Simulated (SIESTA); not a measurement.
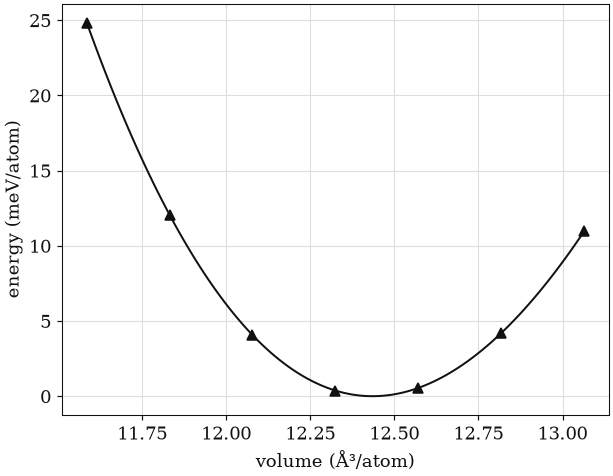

The plot gives the computed energy against volume for MgZnO₂, space group P3m1 (No. 156).

The given structure:
```yaml
crystal:
  lattice:
    - [3.30570, 0.00000, 0.00000]
    - [-1.65285, 2.86282, 0.00000]
    - [0.00000, 0.00000, 5.20910]
  atoms:
    - { symbol: Zn, position: [0.66667, 0.33333, 0.00318] }
    - { symbol: Mg, position: [0.33333, 0.66667, 0.49674] }
    - { symbol: O, position: [0.66667, 0.33333, 0.38934] }
    - { symbol: O, position: [0.33333, 0.66667, 0.88273] }
```

How it was computed, with SIESTA 5.4.2: DFT in numerical atomic orbitals with pseudopotentials, no spin polarisation; energies at scaled volumes of the given cell, shape and fractions fixed, counted from the fit's minimum, third-order Birch-Murnaghan fit. Level: PBE.

```csv
setting,value
k mesh,9×9×5
occupations,Fermi–Dirac
smearing width,0.05 eV
potentials,"PseudoDojo 0.4 standard, converted to PSML, two zetas on semicore shells"
program settings,"basis DZP, mesh cutoff 800 Ry"
```

This calculation gives: equilibrium volume 12.44 Å³/atom and bulk modulus 121 GPa.

Now the level changes from PBE to PBEsol. Predict the effect.

The equilibrium volume falls from 12.44 to 11.99 Å³/atom (−3.6 %) and the bulk modulus rises from 121 to 132 GPa (+9.1 %).

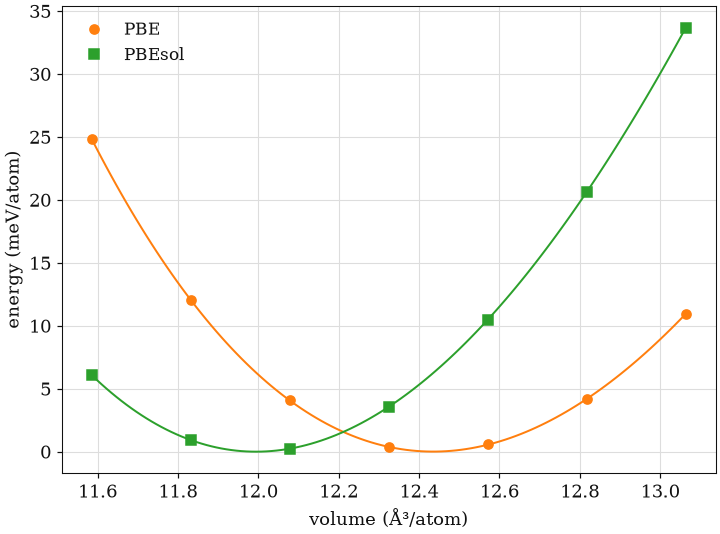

The two results together.

For both, limits of the calculation: mulliken charges of long orbitals; short basis over semicore shells; valence orbitals made in semicore potential; the atomic fractions, and in a volume scan the shape, are frozen while scaling, which makes layered, chain and framework solids too stiff.

V0 and the bulk modulus come from third-order Birch–Murnaghan fits.

Wall-clock times with 4 atoms in the input: PBE single point (7 runs), 35 to 41 s each; PBEsol single point (7 runs), 39 to 45 s each; PBE equation of state, 4.4 min; PBEsol equation of state, 5 min. They ran on one thread of Arm Neoverse V1 or Arm Neoverse V2. This isn't a like-for-like benchmark. The hosts were shared with other jobs, which can slow a run.
